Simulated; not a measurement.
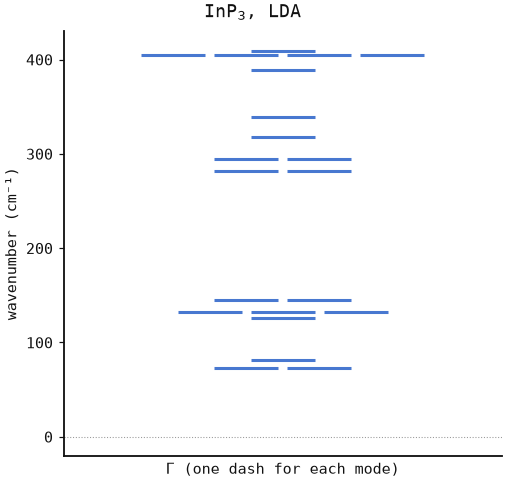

The plot gives the computed zone-centre optical phonon frequencies (the three acoustic modes are left out) for InP₃, space group R-3m (No. 166).

Starting cell:
```cif
data_structure
_symmetry_space_group_name_H-M 'P 1'
_symmetry_Int_Tables_number 1
_cell_length_a 5.3546
_cell_length_b 5.3546
_cell_length_c 5.3546
_cell_angle_alpha 87.115
_cell_angle_beta 87.115
_cell_angle_gamma 87.115
_cell_volume 152.96
loop_
_atom_site_label
_atom_site_type_symbol
_atom_site_fract_x
_atom_site_fract_y
_atom_site_fract_z
_atom_site_occupancy
In1 In 0.27377 0.27377 0.27377 1
In2 In 0.72623 0.72623 0.72623 1
P1 P 0.79391 0.24163 0.79391 1
P2 P 0.79391 0.79391 0.24163 1
P3 P 0.24163 0.79391 0.79391 1
P4 P 0.20609 0.75837 0.20609 1
P5 P 0.75837 0.20609 0.20609 1
P6 P 0.20609 0.20609 0.75837 1
```

How it was computed, with an electronic-structure code: harmonic phonon frequencies at the zone centre with atoms at rest in the given cell, without the long-range term of polar modes, the three translations left out, imaginary frequencies are negative; plane waves with PAW datasets, Γ-centred k mesh. Level: LDA, no spin polarisation.

```
       setting            value
   wave cutoff           420 eV
        k mesh            6×6×6
   occupations      Fermi–Dirac
smearing width          0.15 eV
      pressure            0 GPa
 phonon method  linear response
```

### Is the structure dynamically stable by these modes?

No frequency is imaginary, so the structure is stable to these displacements (zone-boundary modes weren't tested here).

### Where does the highest mode lie?

The highest mode lies at 409.4 cm⁻¹.

Keep in mind: metal sensitive to the k mesh.

The computed values:

```tsv
frequency (cm⁻¹)
72.7
72.7
81.1
126.1
132.2
134.1
134.1
144.7
144.7
282.3
282.3
294.5
294.5
317.4
339.2
389.0
405.3
405.3
405.7
405.7
409.4
```

Timing: the LDA phonon run behind this took 81 s (wall time) on 4 threads of virtual AMD Turin (Zen 5), with a peak memory of 2.3 GiB. The command was `dft run input.yaml --threads 4 --pin off --max-ram 12288MiB --backend cpu --events-out ev --progress --plain --runs-dir out`. The host was shared with other jobs. The program was a development build.
